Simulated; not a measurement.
**Nudged elastic band, with input and output: Ti16O (part 3 of 3)**

Continued. System: Ti16O (defect cell, 17 atoms in the cell). Method: DFT PBE, scalar-relativistic, plane waves, PAW, no spin polarisation; cutoff 420 eV, 4×4×4 k-mesh, Gaussian smearing of 0.1 eV. The structure derives from an entry of the Crystallography Open Database. It belongs to a series of runs on one base structure; here: climbing-image band for the jump of O by 2.91 A.

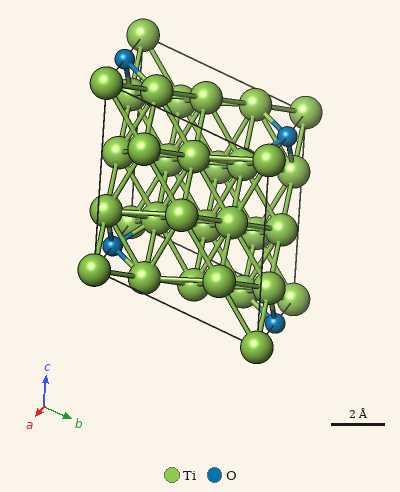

**Figure 1.** The structure as given in the input (ball-and-stick view of the cell of the calculation, seen slightly off an axis). An atom can appear more than once, as a periodic image.

The last band as extended XYZ (Å, eV, eV/Å)
```
17
Lattice="-4.1120 -4.1120 -4.1120 -4.1120 4.1120 4.1120 4.1120 4.1120 -4.1120" Properties=species:S:1:pos:R:3:forces:R:3 image=0 energy=-40564.35367
Ti   -2.0565   -2.0567   -4.1424    0.0016   0.0022  -0.0135
Ti    0.0003    0.0004   -4.1114   -0.0023  -0.0035  -0.0047
Ti    2.0553    2.0548   -4.0811    0.0038   0.0060   0.0046
Ti   -2.0558    2.0561   -4.1126   -0.0003   0.0011   0.0006
Ti   -4.1430   -2.0569   -2.0572   -0.0081   0.0038   0.0049
Ti   -2.0567    0.0312   -2.0577    0.0036   0.0031   0.0079
Ti   -0.0001    2.0562   -2.0561    0.0002  -0.0001   0.0011
Ti    2.0561    4.1115   -2.0558    0.0005   0.0008  -0.0002
Ti   -0.0001    0.0001    0.0003   -0.0022  -0.0041  -0.0057
Ti   -4.1123    2.0561   -2.0559    0.0006   0.0007   0.0001
Ti   -2.0565    4.0813   -2.0571    0.0021  -0.0110   0.0038
Ti   -4.1114    0.0005    0.0006   -0.0022  -0.0050  -0.0061
Ti   -2.0559    2.0563   -0.0007    0.0006  -0.0004   0.0007
Ti    0.0004    4.1126    0.0005   -0.0033  -0.0032  -0.0056
Ti   -4.0807    2.0549    2.0544    0.0026   0.0053   0.0074
Ti   -2.0558    4.1118    2.0560   -0.0002   0.0003   0.0015
O    -2.0559   -2.0559   -2.0557    0.0030   0.0038   0.0030
17
Lattice="-4.1120 -4.1120 -4.1120 -4.1120 4.1120 4.1120 4.1120 4.1120 -4.1120" Properties=species:S:1:pos:R:3:forces:R:3 image=1 energy=-40563.54536
Ti   -2.0562   -2.1394   -4.1918    0.0006   0.2752   0.3286
Ti    0.0002   -0.0037   -4.1163   -0.0015   0.0773   0.0807
Ti    2.0562    1.8955   -3.8969   -0.0006   0.3595  -0.2907
Ti   -2.0561    2.1098   -4.2199   -0.0002  -0.0359   0.2289
Ti   -4.0340   -2.0841   -2.0842   -0.4395   0.0548   0.0548
Ti   -2.0559    0.2152   -2.2167   -0.0006  -0.2907   0.3595
Ti    0.0000    2.0750   -2.0374   -0.0004  -0.0184  -0.0175
Ti    2.0560    4.1888   -2.0170    0.0000  -0.1565   0.0038
Ti   -0.0441    0.0495    0.0494    0.2301   0.0797   0.0797
Ti   -4.1120    2.0747   -2.0372   -0.0004  -0.0175  -0.0184
Ti   -2.0562    4.0323   -2.1395    0.0006   0.3287   0.2752
Ti   -4.0683    0.0498    0.0497   -0.2275   0.0770   0.0770
Ti   -2.0560    2.0951    0.0767    0.0000   0.0037  -0.1564
Ti    0.0002    4.1079   -0.0038   -0.0015   0.0807   0.0774
Ti   -4.1902    2.0280    2.0279    0.4425   0.0539   0.0538
Ti   -2.0561    4.0043    2.1097   -0.0002   0.2288  -0.0360
O    -2.0560   -1.7418   -1.7418   -0.0015  -1.1003  -1.1004
17
Lattice="-4.1120 -4.1120 -4.1120 -4.1120 4.1120 4.1120 4.1120 4.1120 -4.1120" Properties=species:S:1:pos:R:3:forces:R:3 image=2 energy=-40562.79428
Ti   -2.0562   -2.2073   -4.2777    0.0003   0.0025   0.0010
Ti    0.0002   -0.0088   -4.1213   -0.0008  -0.0026   0.0002
Ti    2.0562    1.8000   -3.7842   -0.0018   0.0010  -0.0130
Ti   -2.0561    2.1416   -4.2730   -0.0002   0.0053  -0.0013
Ti   -3.8922   -2.0820   -2.0821    0.0065  -0.0069  -0.0070
Ti   -2.0558    0.3279   -2.3122   -0.0018  -0.0130   0.0010
Ti    0.0000    2.1005   -2.0120   -0.0001  -0.0011   0.0003
Ti    2.0561    4.2596   -1.9976   -0.0002   0.0039   0.0025
Ti   -0.1180    0.0450    0.0449   -0.0021   0.0083   0.0083
Ti   -4.1120    2.1002   -2.0117   -0.0001   0.0003  -0.0011
Ti   -2.0562    3.9465   -2.2074    0.0003   0.0011   0.0025
Ti   -3.9947    0.0454    0.0453    0.0038   0.0066   0.0066
Ti   -2.0560    2.1145    0.1475   -0.0002   0.0025   0.0039
Ti    0.0002    4.1029   -0.0089   -0.0008   0.0002  -0.0026
Ti   -4.3321    2.0302    2.0301   -0.0026  -0.0095  -0.0095
Ti   -2.0561    3.9512    2.1415   -0.0002  -0.0014   0.0053
O    -2.0558   -1.3679   -1.3679    0.0000   0.0030   0.0029
17
Lattice="-4.1120 -4.1120 -4.1120 -4.1120 4.1120 4.1120 4.1120 4.1120 -4.1120" Properties=species:S:1:pos:R:3:forces:R:3 image=3 energy=-40563.20401
Ti   -2.0562   -2.2969   -4.2561    0.0001  -0.0009   0.0247
Ti    0.0001   -0.0103   -4.1227    0.0000  -0.0230  -0.0228
Ti    2.0561    1.7143   -3.7137    0.0006  -0.0437  -0.0236
Ti   -2.0567    2.2039   -4.2893   -0.0007   0.0261  -0.0024
Ti   -3.6860   -2.0640   -2.0641   -0.0373  -0.0218  -0.0218
Ti   -2.0559    0.3985   -2.3978    0.0006  -0.0236  -0.0436
Ti    0.0000    2.1168   -1.9957    0.0001  -0.0267  -0.0263
Ti    2.0561    4.3308   -1.9387   -0.0003  -0.0053   0.0401
Ti   -0.3986   -0.0151   -0.0152   -0.0435  -0.0171  -0.0172
Ti   -4.1120    2.1165   -1.9953    0.0001  -0.0263  -0.0267
Ti   -2.0562    3.9681   -2.2970    0.0001   0.0247  -0.0008
Ti   -3.7136   -0.0151   -0.0152    0.0459  -0.0183  -0.0184
Ti   -2.0560    2.1734    0.2186   -0.0003   0.0402  -0.0053
Ti    0.0001    4.1015   -0.0104   -0.0001  -0.0227  -0.0230
Ti   -4.5381    2.0477    2.0476    0.0398  -0.0229  -0.0229
Ti   -2.0567    3.9349    2.2038   -0.0007  -0.0024   0.0261
O    -2.0550   -1.0627   -1.0628   -0.0042   0.1637   0.1637
17
Lattice="-4.1120 -4.1120 -4.1120 -4.1120 4.1120 4.1120 4.1120 4.1120 -4.1120" Properties=species:S:1:pos:R:3:forces:R:3 image=4 energy=-40562.82389
Ti   -2.0559   -2.2121   -4.1672   -0.0001  -0.0215  -0.0429
Ti   -0.0002   -0.0600   -4.1721    0.0003   0.0261   0.0247
Ti    2.0558    1.6967   -3.8543    0.0018   0.0295   0.0696
Ti   -2.0561    2.2393   -4.1926    0.0003   0.0063  -0.0299
Ti   -3.9589   -2.0788   -2.0789    0.1515   0.0493   0.0493
Ti   -2.0562    0.2578   -2.4155    0.0018   0.0696   0.0295
Ti   -0.0001    2.0544   -2.0573    0.0007   0.0375   0.0347
Ti    2.0558    4.2986   -1.8772   -0.0001   0.0481  -0.0150
Ti   -0.2767    0.0375    0.0374   -0.0701   0.0058   0.0058
Ti   -4.1121    2.0548   -2.0578    0.0007   0.0347   0.0375
Ti   -2.0559    4.0570   -2.2122   -0.0001  -0.0429  -0.0215
Ti   -3.8349    0.0371    0.0370    0.0677   0.0077   0.0077
Ti   -2.0562    2.2349    0.1865   -0.0001  -0.0150   0.0481
Ti   -0.0002    4.0521   -0.0601    0.0003   0.0247   0.0262
Ti   -4.2657    2.0334    2.0333   -0.1526   0.0507   0.0507
Ti   -2.0561    4.0315    2.2392    0.0003  -0.0299   0.0063
O    -2.0551   -0.7491   -0.7492   -0.0022  -0.2807  -0.2807
17
Lattice="-4.1120 -4.1120 -4.1120 -4.1120 4.1120 4.1120 4.1120 4.1120 -4.1120" Properties=species:S:1:pos:R:3:forces:R:3 image=5 energy=-40563.40872
Ti   -2.0559   -2.1394   -4.1505   -0.0003   0.1436  -0.0061
Ti   -0.0002   -0.0283   -4.1404    0.0006   0.0309   0.0302
Ti    2.0558    1.8230   -3.9467    0.0005   0.2967  -0.3106
Ti   -2.0561    2.1786   -4.1640    0.0002  -0.2300   0.0215
Ti   -4.0588   -2.0983   -2.0984   -0.2838  -0.1027  -0.1027
Ti   -2.0562    0.1655   -2.2892    0.0005  -0.3107   0.2967
Ti   -0.0001    2.0524   -2.0594    0.0009  -0.0583  -0.0611
Ti    2.0559    4.2120   -1.9623    0.0000  -0.3035  -0.2889
Ti   -0.0975    0.0373    0.0372    0.5166  -0.0573  -0.0573
Ti   -4.1121    2.0528   -2.0597    0.0010  -0.0611  -0.0582
Ti   -2.0559    4.0736   -2.1395   -0.0003  -0.0061   0.1436
Ti   -4.0142    0.0371    0.0370   -0.5191  -0.0565  -0.0565
Ti   -2.0561    2.1498    0.0998    0.0000  -0.2889  -0.3035
Ti   -0.0002    4.0838   -0.0284    0.0006   0.0302   0.0309
Ti   -4.1653    2.0136    2.0135    0.2836  -0.1016  -0.1016
Ti   -2.0561    4.0601    2.1785    0.0002   0.0215  -0.2300
O    -2.0557   -0.3460   -0.3461   -0.0013   1.0540   1.0539
17
Lattice="-4.1120 -4.1120 -4.1120 -4.1120 4.1120 4.1120 4.1120 4.1120 -4.1120" Properties=species:S:1:pos:R:3:forces:R:3 image=6 energy=-40564.35367
Ti   -2.0558   -2.0563   -4.1121   -0.0002   0.0003   0.0015
Ti   -0.0003    0.0001   -4.1119    0.0006   0.0007   0.0001
Ti    2.0555    2.0253   -4.1131    0.0021  -0.0110   0.0038
Ti   -2.0559    2.0555   -4.1118    0.0005   0.0008  -0.0002
Ti   -4.1122   -2.0559   -2.0557   -0.0022  -0.0041  -0.0057
Ti   -2.0565   -0.0007   -2.0864    0.0016   0.0022  -0.0135
Ti    0.0003    2.0564   -2.0554   -0.0023  -0.0035  -0.0047
Ti    2.0553    4.1108   -2.0251    0.0038   0.0060   0.0046
Ti    0.0314   -0.0011   -0.0016    0.0026   0.0053   0.0074
Ti   -4.1116    2.0566   -2.0555   -0.0033  -0.0032  -0.0056
Ti   -2.0558    4.1122   -2.0566   -0.0003   0.0011   0.0006
Ti   -4.1430   -0.0009   -0.0012   -0.0081   0.0038   0.0049
Ti   -2.0567    2.0872   -0.0017    0.0036   0.0031   0.0079
Ti   -0.0001    4.1122    0.0000    0.0002  -0.0001   0.0011
Ti   -4.1114    2.0565    2.0566   -0.0022  -0.0050  -0.0061
Ti   -2.0559    4.1123    2.0553    0.0006  -0.0004   0.0007
O    -2.0559    0.0001    0.0003    0.0030   0.0038   0.0030
```

The run was set up as follows.

The input
```yaml
crystal:
  lattice:
    - [-4.1120350457, -4.1120350457, -4.1120350457]
    - [-4.1120350457, 4.1120350457, 4.1120350457]
    - [4.1120350457, 4.1120350457, -4.1120350457]
  atoms:
    - { symbol: Ti, position: [0.7537486623, -3.50918e-05, 0.2536078763] }
    - { symbol: Ti, position: [0.4998889262, 1.29574e-05, 0.4999673892] }
    - { symbol: Ti, position: [0.2463285793, -6.26632e-05, 0.7460944834] }
    - { symbol: Ti, position: [0.7500431508, 0.4999887989, 0.7500829053] }
    - { symbol: Ti, position: [0.7539123096, 0.2536622564, 4.05063e-05] }
    - { symbol: Ti, position: [0.5002889379, 0.2538710032, 0.2539966757] }
    - { symbol: Ti, position: [0.250019306, 0.2500358363, 0.5000262629] }
    - { symbol: Ti, position: [-3.91149e-05, 0.2499186486, 0.7499091126] }
    - { symbol: Ti, position: [-1.89815e-05, 3.08035e-05, -2.07156e-05] }
    - { symbol: Ti, position: [0.7500177997, 0.75004379, 0.4999918568] }
    - { symbol: Ti, position: [0.5001871081, 0.7463225969, 0.7463955385] }
    - { symbol: Ti, position: [0.4998528872, 0.4999796022, -7.5575e-06] }
    - { symbol: Ti, position: [0.2500647078, 0.5000112011, 0.250112435] }
    - { symbol: Ti, position: [-0.0001133964, 0.5000252434, 0.5000075575] }
    - { symbol: Ti, position: [0.2463807758, 0.7460519611, 6.12888e-05] }
    - { symbol: Ti, position: [-1.77997e-05, 0.7499448759, 0.2499739563] }
    - { symbol: O, position: [0.4999514241, 6.3352e-06, -2.37595e-05] }
basis:
  ecutwfc: 420
  xc_grid: 2
kpoints:
  mp_grid: { grid: [4, 4, 4], shift: [0.5, 0.5, 0.5] }
hamiltonian:
  xc: pbe
scf:
  occupations: { method: gaussian, width: 0.1 }
output:
  forces: true
neb:
  images: 5
  f_tol: 0.05
  max_iterations: 70
  order_check: false
  final_atoms:
    - { symbol: Ti, position: [0.7499822003, -5.51241e-05, 0.2499739563] }
    - { symbol: Ti, position: [0.5000177997, 4.379e-05, 0.4999918568] }
    - { symbol: Ti, position: [0.2501871081, -0.0036774031, 0.7463955385] }
    - { symbol: Ti, position: [0.7499608851, 0.4999186486, 0.7499091126] }
    - { symbol: Ti, position: [0.7499810185, 0.2500308035, -2.07156e-05] }
    - { symbol: Ti, position: [0.5037486623, 0.2499649082, 0.2536078763] }
    - { symbol: Ti, position: [0.2498889262, 0.2500129574, 0.4999673892] }
    - { symbol: Ti, position: [-0.0036714207, 0.2499373368, 0.7460944834] }
    - { symbol: Ti, position: [-0.0036192242, -0.0039480389, 6.12888e-05] }
    - { symbol: Ti, position: [0.7498866036, 0.7500252434, 0.5000075575] }
    - { symbol: Ti, position: [0.5000431508, 0.7499887989, 0.7500829053] }
    - { symbol: Ti, position: [0.5039123096, 0.5036622564, 4.05063e-05] }
    - { symbol: Ti, position: [0.2502889379, 0.5038710032, 0.2539966757] }
    - { symbol: Ti, position: [1.9306e-05, 0.5000358363, 0.5000262629] }
    - { symbol: Ti, position: [0.2498528872, 0.7499796022, -7.5575e-06] }
    - { symbol: Ti, position: [6.47078e-05, 0.7500112011, 0.250112435] }
    - { symbol: O, position: [0.2499514241, 0.2500063352, -2.37595e-05] }
```

Command:
```bash
dft run input.yaml --threads 4 --pin off --max-ram 10240MiB --backend cpu --events-out ev --progress --plain --runs-dir out
```

Results in brief

```json
{"quantity": "outcome", "value": "converged"}
{"quantity": "highest image above the start", "value": "1.559 eV"}
{"quantity": "highest image above the end", "value": "1.559 eV"}
{"quantity": "electrons treated", "value": "198"}
{"quantity": "hardware", "value": "4 threads of Intel Xeon @ 2.50GHz (Skylake/Cascade Lake), 12 GiB of memory available, shared host"}
{"quantity": "wall time", "value": "44 min (CPU time 1.9 h)"}
{"quantity": "peak memory", "value": "4.4 GiB"}
```

Notes

Whether the highest image is a saddle point, and of what order, was not checked.
